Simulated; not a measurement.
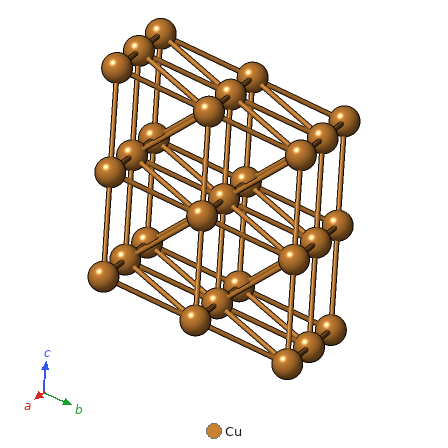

System: Cu, space group I4/mmm (No. 139). The picture shows the cell.

The given structure:
```xyz
8
Lattice="-2.8856 -2.8856 2.7522 2.8856 2.8856 2.7522 -2.8856 2.8856 -2.7522" Properties=species:S:1:pos:R:3 pbc="T T T"
Cu   -2.8856    0.0000    0.0000
Cu   -1.4428    1.4428   -1.3761
Cu   -1.4428   -1.4428    1.3761
Cu    0.0000    0.0000    0.0000
Cu   -1.4428    1.4428    1.3761
Cu    0.0000    2.8856    0.0000
Cu    0.0000    0.0000    2.7522
Cu    1.4428    1.4428    1.3761
```

How it was computed, with an electronic-structure code: one atom of a crystal moved along a line, all else fixed, by plane-wave density functional theory with PAW datasets, free energies less that of the undisturbed cell, pressure positive in compression; scalar-relativistic. Level: PBEsol, no spin polarisation.

- wave cutoff: 420 eV
- k mesh: 12×12×12
- occupations: Gaussian
- smearing width: 0.15 eV
- k shift: (0, 0, 0) (mesh steps)
- start: as given
- moved atom: 1
- direction: (0, 0, 1) (Cartesian unit vector)

The points at displacement −0.0667, 0.0333 and 0.1 follow from computed ones by symmetry.

Predict the energy change, force along the direction (sum over moved atoms) and pressure against displacement. The displacement takes the values −0.1000, −0.0667, −0.0333, 0.0000, 0.0167, 0.0333, 0.0500, 0.0667, 0.0833, 0.1000 Å.

The energy rises on both sides of the starting structure, which is therefore a minimum along this path. The energy change is 0.0374 eV/cell at displacement −0.1000 Å and 0.0374 eV/cell at 0.1000 Å; the lowest computed point is at displacement 0.0000 Å (0.0000 eV/cell). The force along the direction (sum over moved atoms) falls from 0.75 eV/Å at displacement −0.1000 Å to −0.75 eV/Å at 0.1000 Å, and changes sign near 0.000 Å. The pressure goes from −1.187 GPa at displacement −0.1000 Å to −1.187 GPa at 0.1000 Å, not monotonically, with a low of −1.429 GPa at 0.0000 Å. The harmonic force constant k (E = k x²/2 near the start) is 7.46 eV/Å².

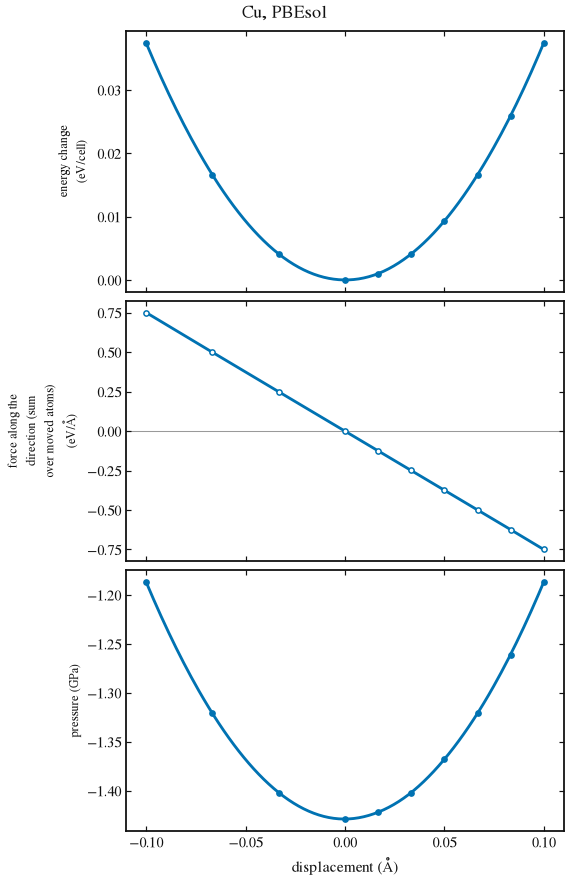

Limits of the calculation: reference crystal is not relaxed.

Timing: 7 of the runs behind this (PBEsol single point; inputs of 8 atoms) took 24 to 38 s of wall time each (median 27 s), on 2 threads of Intel Xeon 6975P-C (Granite Rapids). Launch command: `dft run input.yaml --threads 2 --pin off --max-ram 5120MiB --backend cpu --events-out ev --progress --plain --runs-dir out`. The hosts were shared, so the times are rough. The program was a development build.
